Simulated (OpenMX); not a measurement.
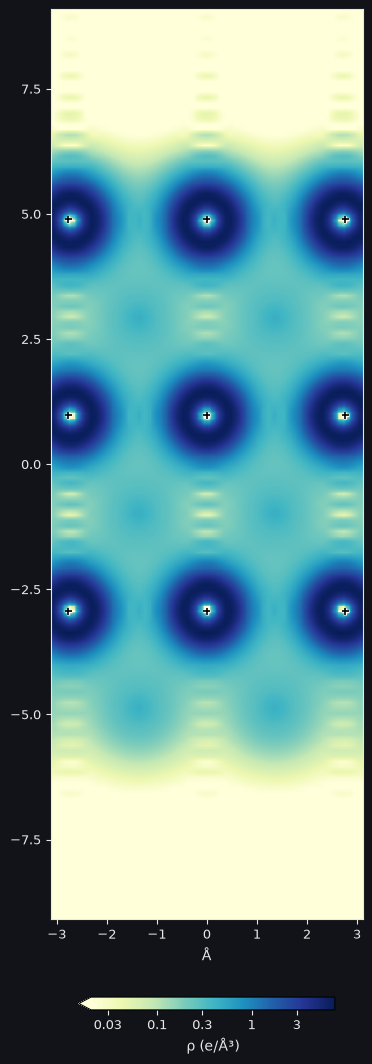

The valence electron density on a plane through atoms (crosses mark nuclei in the plane).

Method: Kohn-Sham DFT of a periodic cell, PBE, OpenMX 2013 PBE set in OpenMX.

Candidates:
A. Pt (slab), a = 2.77 Å, b = 2.77 Å, c = 24.79 Å, α = 90.00°, β = 90.00°, γ = 90.00°. 
B. Al, a = 2.68 Å, b = 2.68 Å, c = 2.68 Å, α = 90.00°, β = 90.00°, γ = 90.00°. Space group Pm-3m; a generated structure, not necessarily the stable one.
C. NbW (slab), a = 2.79 Å, b = 2.79 Å, c = 26.50 Å, α = 90.00°, β = 90.00°, γ = 109.14°. Not relaxed (largest force component 0.5 eV/Å).

Question: Which candidate gave the map?

Answer: Candidate A: Pt on the (010) plane of the calculation cell, a cut from vacuum to vacuum, which holds Pt. Pt–Pt (2.77 Å): ρ is about 0.44 e/Å³ halfway.

Cost: 3 timed runs behind this (PBE single point) took 14 s to 9.6 min of wall time each, on one thread of Arm Neoverse V1 or Arm Neoverse V2. Launch command of the longest: `openmx Pt.dat -nt 1 > Pt.std`. The hosts were shared with other jobs, which can slow a run.
